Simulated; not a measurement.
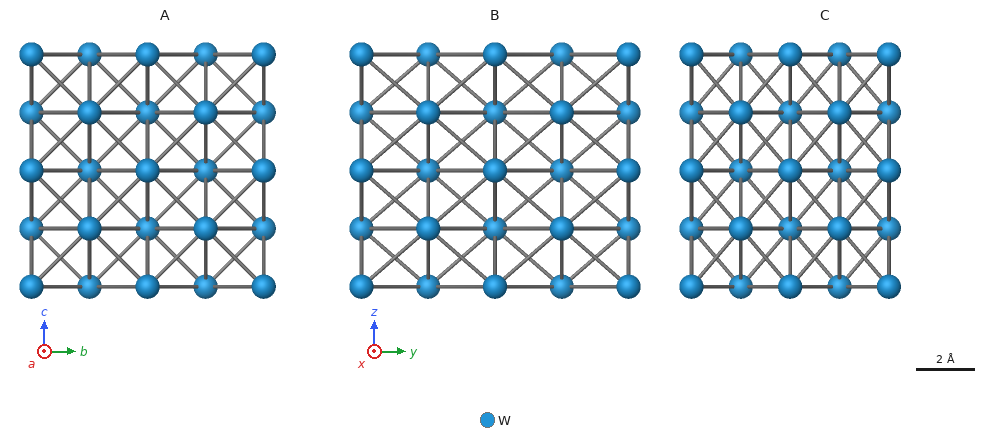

Energy scan for a crystal of W (Fm-3m), in which the cell is strained along y alone, with the atoms kept at their fractional coordinates. x, y and z are the Cartesian axes of the input. A ball-and-stick model of the conventional cell (4 times the calculation's cell), repeated 2 × 2 × 2 with one cell outlined, seen along the a axis. Lengths and directions refer to the drawn axes.

The calculation used DFT r2SCAN, scalar-relativistic, plane waves, PAW. Settings: plane-wave cutoff 500 eV; k-point mesh 26 × 26 × 26; occupations gaussian; smearing width 0.15 eV; no spin polarisation. Energies (free energies at the smearing named) are counted from the relaxed crystal.

Q: Rank the frames from lowest to highest energy.

A: Lowest first: A (the strain 0.00, 0.0 meV/atom), B (the strain 0.15, 145.3 meV/atom), C (the strain −0.15, 159.0 meV/atom). Over the whole scan: of the computed points the lowest is at the strain 0.00, 0.0 meV/atom. At the ends of the scan the energy is 159.0 meV/atom (−0.15) and 145.3 meV/atom (0.15). The distortion takes the space group from Fm-3m to I4/mmm. At the strain −0.15 the cell of the drawing goes b 4.017 → 3.415 Å.

Run times: 6 of the runs behind this (r2SCAN single point) needed 5.3 to 16 s of wall time each (median 13 s), on one thread of Intel Xeon 6975P-C (Granite Rapids). Launch command: `dft run input.yaml --threads 1 --pin off --max-ram 2560MiB --backend cpu --events-out ev --progress --plain --runs-dir out`. The hosts were shared with other jobs. The program was a development build.
